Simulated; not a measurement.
System: Ti₃O, space group P-31c (No. 163).

Structure:
```cif
data_structure
_symmetry_space_group_name_H-M 'P 1'
_symmetry_Int_Tables_number 1
_cell_length_a 5.0996
_cell_length_b 5.0996
_cell_length_c 9.3728
_cell_angle_alpha 90.000
_cell_angle_beta 90.000
_cell_angle_gamma 120.000
_cell_volume 211.09
loop_
_atom_site_label
_atom_site_type_symbol
_atom_site_fract_x
_atom_site_fract_y
_atom_site_fract_z
_atom_site_occupancy
Ti1 Ti 0.33385 0.00595 0.11848 1
Ti2 Ti 0.99405 0.32790 0.11848 1
Ti3 Ti 0.67210 0.66615 0.11848 1
Ti4 Ti 0.99405 0.66615 0.38152 1
Ti5 Ti 0.67210 0.00595 0.38152 1
Ti6 Ti 0.33385 0.32790 0.38152 1
Ti7 Ti 0.66615 0.99405 0.88152 1
Ti8 Ti 0.00595 0.67210 0.88152 1
Ti9 Ti 0.32790 0.33385 0.88152 1
Ti10 Ti 0.00595 0.33385 0.61848 1
Ti11 Ti 0.32790 0.99405 0.61848 1
Ti12 Ti 0.66615 0.67210 0.61848 1
O1 O 0.66667 0.33333 0.25000 1
O2 O 0.33333 0.66667 0.75000 1
O3 O 0.00000 0.00000 0.25000 1
O4 O 0.00000 0.00000 0.75000 1
```

Calculation: third-order Birch-Murnaghan fit to density functional energies at scaled volumes of the given relaxed cell, shape and atoms relaxed at each volume; energies count from the fitted minimum; plane waves with PAW datasets, Γ-centred k mesh. Level: PBEsol, no spin polarisation.

wave cutoff 420 eV; k mesh 12×12×4; occupations Gaussian; smearing width 0.1 eV.

Predict the energy above the minimum and pressure against volume. The volume takes the values 11.610, 12.006, 12.402, 12.797, 13.193, 13.589, 13.985, 14.512 Å³/atom.

A third-order Birch–Murnaghan fit gives V0 = 13.19 Å³/atom, B0 = 166 GPa and B′ = 4.1. The energy above the minimum is 121.5 meV/atom at volume 11.610 Å³/atom and 58.2 meV/atom at 14.512 Å³/atom; the lowest computed point is at volume 13.193 Å³/atom (0.0 meV/atom), and no other minimum shows. The pressure falls from 27.44 GPa at volume 11.610 Å³/atom to −12.95 GPa at 14.512 Å³/atom, and changes sign near 13.19 Å³/atom. The solid is metallic at every point.

```
volume (Å³/atom)  energy above the minimum (meV/atom)  pressure (GPa)
          11.610                                121.5           27.44
          12.006                                 64.6           18.95
          12.402                                 27.1           11.65
          12.797                                  6.4            5.38
          13.193                                  0.0            0.00
          13.589                                  5.9           -4.62
          13.985                                 22.4           -8.57
          14.512                                 58.2          -12.95
```

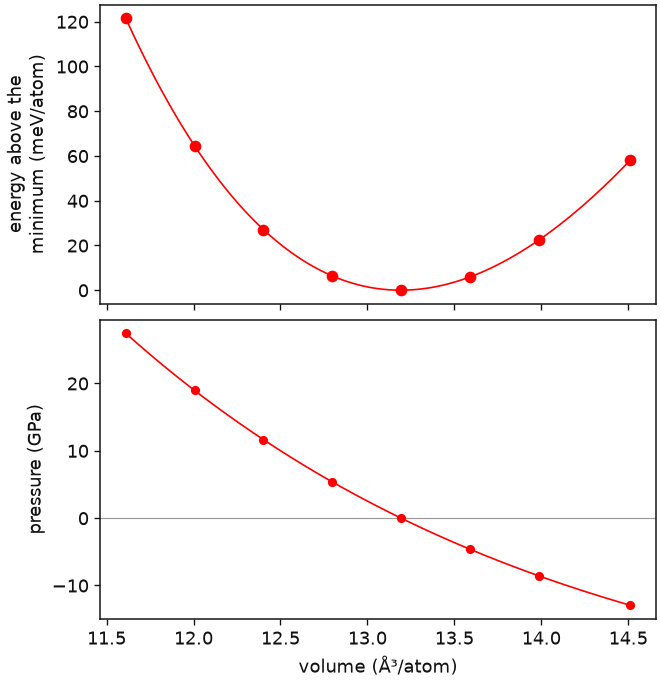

Note: no spin polarisation, a magnetic state may lie lower.

Wall time of the runs with 16 atoms in the input, where recorded: PBEsol fixed-volume relaxation (7 runs), 1.7 to 2.7 min each; PBEsol cell relaxation, 2.9 min. They ran on 4 threads of virtual AMD Turin (Zen 5). Launch command: `dft run input.yaml --threads 4 --pin off --max-ram 10240MiB --backend cpu --events-out ev --progress --plain --runs-dir out`. Each time covers all that its run computed. The hosts were shared, so the times are rough. The program was a development build.
